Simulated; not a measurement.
## Geometry relaxation, with input and output: Zr12PS35 (charge −1) (part 3 of 3)

Zr12PS35 (defect cell, 48 atoms in the cell, total charge −1); DFT PBE+D3(BJ), scalar-relativistic, plane waves, PAW, no spin polarisation; cutoff 420 eV, 2×2×2 k-mesh, Gaussian smearing of 0.01 eV. The structure derives from a Materials Project entry. It belongs to a series of runs on one base structure; here: P on a S site (e), charge -1, atoms relaxed at the host's cell.

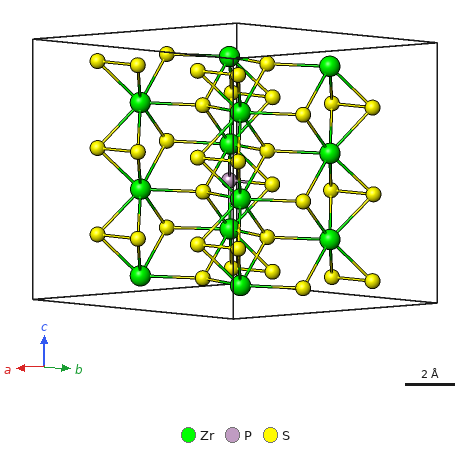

*The geometry at step 4 of the log (ball-and-stick view of the cell of the calculation, seen at an oblique angle).*

Trajectory as extended XYZ (Å, eV, eV/Å), 4 of the 6 frames kept, from step=1 to step=6:
```
48
Lattice="3.9571 0.0000 8.8499 -10.1710 0.0000 -0.0437 0.0000 -10.8284 0.0000" Properties=species:S:1:pos:R:3:forces:R:3 step=1 energy=-82599.99386
Zr   -4.3807   -4.5118    5.7683    0.0676   0.0000  -0.0466
Zr   -4.3937   -0.9025    5.7848    0.0464  -0.1373  -0.0407
Zr   -4.3937   -8.1212    5.7848    0.0464   0.1373  -0.0407
Zr    0.6990   -4.5118    5.7955   -0.0696   0.0000  -0.1159
Zr    0.7000   -0.9026    5.8005   -0.0349  -0.1598  -0.0291
Zr    0.7000   -8.1210    5.8005   -0.0349   0.1598  -0.0291
Zr   -1.8335   -6.3579    3.0253    0.1853   1.2334  -0.3699
Zr   -1.8335   -2.6657    3.0253    0.1853  -1.2334  -0.3699
Zr   -1.8352   -9.9260    3.0411    0.0018   0.0000  -0.0592
Zr   -6.9175   -6.3143    2.9958   -0.0238   0.1376   0.0236
Zr   -6.9175   -2.7094    2.9958   -0.0238  -0.1376   0.0236
Zr   -6.9187   -9.9260    3.0049   -0.0008   0.0000   0.0480
P    -0.7554   -4.5118    1.4504    0.3816   0.0000   0.3251
S    -0.8079   -0.8713    1.4433    0.0184   0.0976  -0.0142
S    -0.8079   -8.1523    1.4433    0.0184  -0.0976  -0.0142
S    -5.8769   -4.5118    1.4260    0.2148   0.0000   0.0424
S    -5.8903   -0.8988    1.4205    0.0268   0.0147  -0.0079
S    -5.8903   -8.1248    1.4205    0.0268  -0.0147  -0.0079
S    -5.4124   -6.3035    7.3708   -0.0155  -0.0309  -0.0172
S    -5.4124   -2.7201    7.3708   -0.0155   0.0309  -0.0172
S    -5.4240   -9.9260    7.3649   -0.0241   0.0000   0.0229
S    -0.3137   -6.3103    7.3962    0.0325  -0.0343  -0.0294
S    -0.3137   -2.7133    7.3962    0.0325   0.0343  -0.0294
S    -0.3236   -9.9260    7.3861    0.0118   0.0000   0.0210
S    -4.3839   -6.3234    3.9012   -0.0865  -0.0172   0.0856
S    -4.3839   -2.7003    3.9012   -0.0865   0.0172   0.0856
S    -4.3859   -9.9260    3.9112   -0.0429   0.0000   0.0008
S     0.7043   -6.3165    3.9187    0.0857  -0.0377   0.1259
S     0.7043   -2.7072    3.9187    0.0857   0.0377   0.1259
S     0.7063   -9.9260    3.9286    0.0303   0.0000  -0.0122
S    -1.8325   -4.5118    4.8927   -0.0881   0.0000   0.1712
S    -1.8398   -0.8901    4.9206    0.0267   0.1069   0.1055
S    -1.8398   -8.1336    4.9206    0.0267  -0.1069   0.1055
S    -6.9231   -4.5118    4.8720    0.0043   0.0000   0.0062
S    -6.9253   -0.9052    4.8773    0.0057   0.0414  -0.0044
S    -6.9253   -8.1185    4.8773    0.0057  -0.0414  -0.0044
S    -3.3280   -6.3136    7.3176    0.0099  -0.0279  -0.0152
S    -3.3280   -2.7100    7.3176    0.0099   0.0279  -0.0152
S    -3.3388   -9.9260    7.3290    0.0059   0.0000   0.0177
S     1.7709   -6.3158    7.3315   -0.0191  -0.0200   0.0312
S     1.7709   -2.7079    7.3315   -0.0191   0.0200   0.0312
S     1.7613   -9.9260    7.3397   -0.0002   0.0000   0.0214
S    -2.8528   -4.5118    1.5078   -0.6956   0.0000   0.0256
S    -2.8931   -0.8820    1.4790   -0.0295   0.0693  -0.0791
S    -2.8931   -8.1417    1.4790   -0.0295  -0.0693  -0.0791
S    -7.9728   -4.5118    1.4459   -0.2010   0.0000   0.0034
S    -7.9758   -0.9011    1.4588   -0.0260   0.0137  -0.0008
S    -7.9758   -8.1226    1.4588   -0.0260  -0.0137  -0.0008
48
Lattice="3.9571 0.0000 8.8499 -10.1710 0.0000 -0.0437 0.0000 -10.8284 0.0000" Properties=species:S:1:pos:R:3:forces:R:3 step=3 energy=-82600.13545
Zr   -4.3828   -4.5118    5.7764    0.0127   0.0000   0.0279
Zr   -4.3828   -0.9090    5.7755    0.0217  -0.0005  -0.0212
Zr   -4.3828   -8.1147    5.7755    0.0217   0.0005  -0.0212
Zr    0.6962   -4.5118    5.7989   -0.0036   0.0000   0.0224
Zr    0.6957   -0.9089    5.7972   -0.0160   0.0123  -0.0043
Zr    0.6957   -8.1148    5.7972   -0.0160  -0.0123  -0.0043
Zr   -1.8269   -6.2840    3.0001   -0.0300   0.1113  -0.0128
Zr   -1.8269   -2.7397    3.0001   -0.0300  -0.1113  -0.0128
Zr   -1.8345   -9.9260    3.0291   -0.0141   0.0000   0.0466
Zr   -6.9194   -6.3053    3.0047    0.0054  -0.0082  -0.0068
Zr   -6.9194   -2.7183    3.0047    0.0054   0.0082  -0.0068
Zr   -6.9185   -9.9260    3.0110    0.0002   0.0000   0.0054
P    -0.7541   -4.5118    1.4743    0.1740   0.0000  -0.0610
S    -0.8041   -0.8814    1.4459   -0.0043   0.0288   0.0018
S    -0.8041   -8.1423    1.4459   -0.0043  -0.0288   0.0018
S    -5.8761   -4.5118    1.4357    0.0999   0.0000   0.0074
S    -5.8898   -0.9014    1.4290    0.0023  -0.0017   0.0008
S    -5.8898   -8.1223    1.4290    0.0023   0.0017   0.0008
S    -5.4115   -6.3135    7.3690   -0.0049  -0.0077   0.0005
S    -5.4115   -2.7102    7.3690   -0.0049   0.0077   0.0005
S    -5.4153   -9.9260    7.3557    0.0042   0.0000   0.0062
S    -0.3158   -6.3166    7.3946    0.0019   0.0024  -0.0062
S    -0.3158   -2.7071    7.3946    0.0019  -0.0024  -0.0062
S    -0.3270   -9.9260    7.3817    0.0101   0.0000  -0.0027
S    -4.3888   -6.3119    3.9063   -0.0097  -0.0104   0.0195
S    -4.3888   -2.7118    3.9063   -0.0097   0.0104   0.0195
S    -4.3848   -9.9260    3.9075   -0.0050   0.0000  -0.0038
S     0.7122   -6.3094    3.9282   -0.0027  -0.0102   0.0092
S     0.7122   -2.7143    3.9282   -0.0027   0.0102   0.0092
S     0.7070   -9.9260    3.9279    0.0107   0.0000  -0.0014
S    -1.8422   -4.5118    4.9236   -0.0164   0.0000  -0.0078
S    -1.8336   -0.9062    4.9007    0.0045   0.0440   0.0269
S    -1.8336   -8.1174    4.9007    0.0045  -0.0440   0.0269
S    -6.9241   -4.5118    4.8851   -0.0043   0.0000   0.0054
S    -6.9229   -0.9042    4.8797   -0.0004   0.0049  -0.0010
S    -6.9229   -8.1194    4.8797   -0.0004  -0.0049  -0.0010
S    -3.3263   -6.3197    7.3194    0.0021   0.0080   0.0088
S    -3.3263   -2.7040    7.3194    0.0021  -0.0080   0.0088
S    -3.3299   -9.9260    7.3192   -0.0005   0.0000   0.0045
S     1.7679   -6.3188    7.3360   -0.0116   0.0136   0.0127
S     1.7679   -2.7048    7.3360   -0.0116  -0.0136   0.0127
S     1.7571   -9.9260    7.3371   -0.0097   0.0000   0.0050
S    -2.9025   -4.5118    1.4794   -0.0866   0.0000  -0.0084
S    -2.8878   -0.8986    1.4730    0.0078   0.0165  -0.0289
S    -2.8878   -8.1251    1.4730    0.0078  -0.0165  -0.0289
S    -7.9813   -4.5118    1.4529   -0.1034   0.0000  -0.0271
S    -7.9763   -0.9031    1.4669   -0.0003  -0.0008  -0.0083
S    -7.9763   -8.1206    1.4669   -0.0003   0.0008  -0.0083
48
Lattice="3.9571 0.0000 8.8499 -10.1710 0.0000 -0.0437 0.0000 -10.8284 0.0000" Properties=species:S:1:pos:R:3:forces:R:3 step=4 energy=-82600.12710 accepted=F
Zr   -4.3886   -4.5118    5.7849   -0.0345   0.0000  -0.0239
Zr   -4.3792   -0.9091    5.7725   -0.0131   0.0099   0.0074
Zr   -4.3792   -8.1145    5.7725   -0.0131  -0.0099   0.0074
Zr    0.6836   -4.5118    5.7990    0.0439   0.0000  -0.0218
Zr    0.6952   -0.9077    5.8028    0.0212  -0.0102  -0.0154
Zr    0.6952   -8.1160    5.8028    0.0212   0.0102  -0.0154
Zr   -1.8282   -6.2804    2.9867    0.0810  -0.0149   0.0381
Zr   -1.8282   -2.7433    2.9867    0.0810   0.0149   0.0381
Zr   -1.8398   -9.9260    3.0474   -0.0169   0.0000  -0.0162
Zr   -6.9235   -6.3040    3.0025   -0.0264   0.0377  -0.0514
Zr   -6.9235   -2.7196    3.0025   -0.0264  -0.0377  -0.0514
Zr   -6.9219   -9.9260    3.0101    0.0091   0.0000   0.0069
P    -0.7006   -4.5118    1.4926    0.0359   0.0000   0.0333
S    -0.7983   -0.8601    1.4593    0.0252  -0.0616  -0.0045
S    -0.7983   -8.1636    1.4593    0.0252   0.0616  -0.0045
S    -5.8540   -4.5118    1.4543   -0.3139   0.0000   0.0061
S    -5.8865   -0.9013    1.4317   -0.0214  -0.0037   0.0174
S    -5.8865   -8.1224    1.4317   -0.0214   0.0037   0.0174
S    -5.4216   -6.3249    7.3655    0.0263   0.0225  -0.0066
S    -5.4216   -2.6987    7.3655    0.0263  -0.0225  -0.0066
S    -5.4122   -9.9260    7.3571    0.0065   0.0000  -0.0202
S    -0.3281   -6.3180    7.3877   -0.0226  -0.0017   0.0198
S    -0.3281   -2.7056    7.3877   -0.0226   0.0017   0.0198
S    -0.3237   -9.9260    7.3867   -0.0422   0.0000   0.0040
S    -4.3911   -6.3088    3.9082    0.0079  -0.0004  -0.0280
S    -4.3911   -2.7148    3.9082    0.0079   0.0004  -0.0280
S    -4.3898   -9.9260    3.9063    0.0134   0.0000   0.0099
S     0.7096   -6.3138    3.9315   -0.0186  -0.0047  -0.0024
S     0.7096   -2.7099    3.9315   -0.0186   0.0047  -0.0024
S     0.7067   -9.9260    3.9328    0.0085   0.0000   0.0136
S    -1.8526   -4.5118    4.9133    0.0035   0.0000   0.0126
S    -1.8320   -0.9141    4.9040   -0.0270   0.0295   0.0038
S    -1.8320   -8.1095    4.9040   -0.0270  -0.0295   0.0038
S    -6.9329   -4.5118    4.8865    0.0041   0.0000   0.0043
S    -6.9234   -0.9050    4.8787   -0.0047   0.0038   0.0067
S    -6.9234   -8.1186    4.8787   -0.0047  -0.0038   0.0067
S    -3.3349   -6.3168    7.3268   -0.0083  -0.0077   0.0017
S    -3.3349   -2.7069    7.3268   -0.0083   0.0077   0.0017
S    -3.3280   -9.9260    7.3187    0.0092   0.0000  -0.0097
S     1.7544   -6.3092    7.3460    0.0101  -0.0188  -0.0169
S     1.7544   -2.7145    7.3460    0.0101   0.0188  -0.0169
S     1.7581   -9.9260    7.3458    0.0171   0.0000  -0.0246
S    -2.8543   -4.5118    1.4418   -0.2046   0.0000  -0.0567
S    -2.8792   -0.8842    1.4573   -0.0208  -0.0431   0.0343
S    -2.8792   -8.1395    1.4573   -0.0208   0.0431   0.0343
S    -8.0021   -4.5118    1.4298    0.4125   0.0000   0.0698
S    -7.9738   -0.9025    1.4594    0.0153  -0.0031   0.0023
S    -7.9738   -8.1212    1.4594    0.0153   0.0031   0.0023
48
Lattice="3.9571 0.0000 8.8499 -10.1710 0.0000 -0.0437 0.0000 -10.8284 0.0000" Properties=species:S:1:pos:R:3:forces:R:3 step=6 energy=-82600.14000
Zr   -4.3855   -4.5118    5.7808    0.0032   0.0000   0.0005
Zr   -4.3803   -0.9088    5.7739   -0.0016  -0.0015  -0.0002
Zr   -4.3803   -8.1149    5.7739   -0.0016   0.0015  -0.0002
Zr    0.6929   -4.5118    5.8001   -0.0102   0.0000   0.0012
Zr    0.6927   -0.9080    5.7982    0.0018  -0.0010   0.0015
Zr    0.6927   -8.1157    5.7982    0.0018   0.0010   0.0015
Zr   -1.8260   -6.2773    2.9935   -0.0055   0.0041   0.0020
Zr   -1.8260   -2.7464    2.9935   -0.0055  -0.0041   0.0020
Zr   -1.8387   -9.9260    3.0364    0.0022   0.0000  -0.0006
Zr   -6.9202   -6.3053    3.0042   -0.0003   0.0025   0.0005
Zr   -6.9202   -2.7183    3.0042   -0.0003  -0.0025   0.0005
Zr   -6.9203   -9.9260    3.0120    0.0029   0.0000  -0.0012
P    -0.7310   -4.5118    1.4721    0.0053   0.0000  -0.0051
S    -0.7998   -0.8747    1.4539   -0.0013   0.0003   0.0012
S    -0.7998   -8.1490    1.4539   -0.0013  -0.0003   0.0012
S    -5.8652   -4.5118    1.4443   -0.0010   0.0000   0.0033
S    -5.8865   -0.9015    1.4338    0.0008   0.0023  -0.0009
S    -5.8865   -8.1221    1.4338    0.0008  -0.0023  -0.0009
S    -5.4155   -6.3179    7.3664   -0.0005  -0.0006   0.0013
S    -5.4155   -2.7057    7.3664   -0.0005   0.0006   0.0013
S    -5.4132   -9.9260    7.3557    0.0019   0.0000  -0.0010
S    -0.3237   -6.3165    7.3914    0.0012  -0.0014  -0.0035
S    -0.3237   -2.7072    7.3914    0.0012   0.0014  -0.0035
S    -0.3281   -9.9260    7.3836   -0.0005   0.0000   0.0012
S    -4.3894   -6.3110    3.9078    0.0017  -0.0020   0.0003
S    -4.3894   -2.7127    3.9078    0.0017   0.0020   0.0003
S    -4.3876   -9.9260    3.9069   -0.0004   0.0000  -0.0002
S     0.7107   -6.3107    3.9295   -0.0005  -0.0004  -0.0008
S     0.7107   -2.7129    3.9295   -0.0005   0.0004  -0.0008
S     0.7069   -9.9260    3.9293   -0.0004   0.0000   0.0010
S    -1.8465   -4.5118    4.9205   -0.0001   0.0000  -0.0029
S    -1.8349   -0.9060    4.9021    0.0017   0.0021  -0.0002
S    -1.8349   -8.1177    4.9021    0.0017  -0.0021  -0.0002
S    -6.9272   -4.5118    4.8868    0.0000   0.0000  -0.0002
S    -6.9242   -0.9043    4.8802    0.0005   0.0007   0.0004
S    -6.9242   -8.1193    4.8802    0.0005  -0.0007   0.0004
S    -3.3300   -6.3183    7.3247   -0.0020  -0.0011  -0.0010
S    -3.3300   -2.7054    7.3247   -0.0020   0.0011  -0.0010
S    -3.3283   -9.9260    7.3187    0.0006   0.0000   0.0018
S     1.7595   -6.3168    7.3408    0.0023  -0.0005   0.0019
S     1.7595   -2.7069    7.3408    0.0023   0.0005   0.0019
S     1.7553   -9.9260    7.3385   -0.0008   0.0000  -0.0011
S    -2.8916   -4.5118    1.4627    0.0000   0.0000   0.0019
S    -2.8825   -0.8965    1.4653    0.0013  -0.0001  -0.0008
S    -2.8825   -8.1272    1.4653    0.0013   0.0001  -0.0008
S    -7.9793   -4.5118    1.4448   -0.0025   0.0000  -0.0028
S    -7.9730   -0.9030    1.4619    0.0001  -0.0011   0.0004
S    -7.9730   -8.1207    1.4619    0.0001   0.0011   0.0004
```

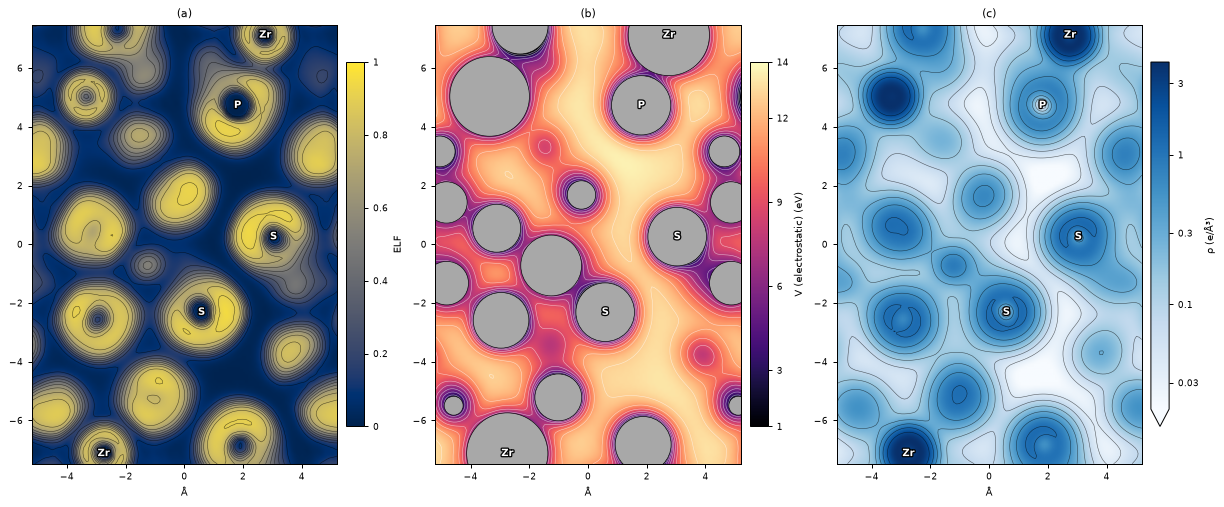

*(a) ELF; (b) electrostatic potential energy of an electron; (c) valence electron density on the (011) plane of the calculation cell. Grey discs, where drawn, cover atomic cores.*

Zr–P (2.57 Å): the density is about 0.46 e/Å³ at the midpoint; the ELF is about 0.45 at the midpoint. Away from the nuclei the density in this plane falls to 0.01 e/Å³ at its lowest. The strong features right at Zr lie inside the PAW spheres (semicore, d or f shells) and say nothing about bonding. Outside the cores the potential energy rises away from the atoms and is highest about 2.0 Å from the nearest atoms; outside the discs it spans about 12 eV, and its zero is arbitrary. The fields are those of the smooth PAW valence density.

The PBE+D3(BJ) relaxation behind this (48 atoms in its input) took 64 s (wall time) on 4 threads of Intel Xeon 6975P-C (Granite Rapids), with a peak memory of 2.4 GiB. Command: `dft run input.yaml --threads 4 --pin off --max-ram 10240MiB --backend cpu --events-out ev --progress --plain --runs-dir out`. The machine was shared, and the program was a development build.
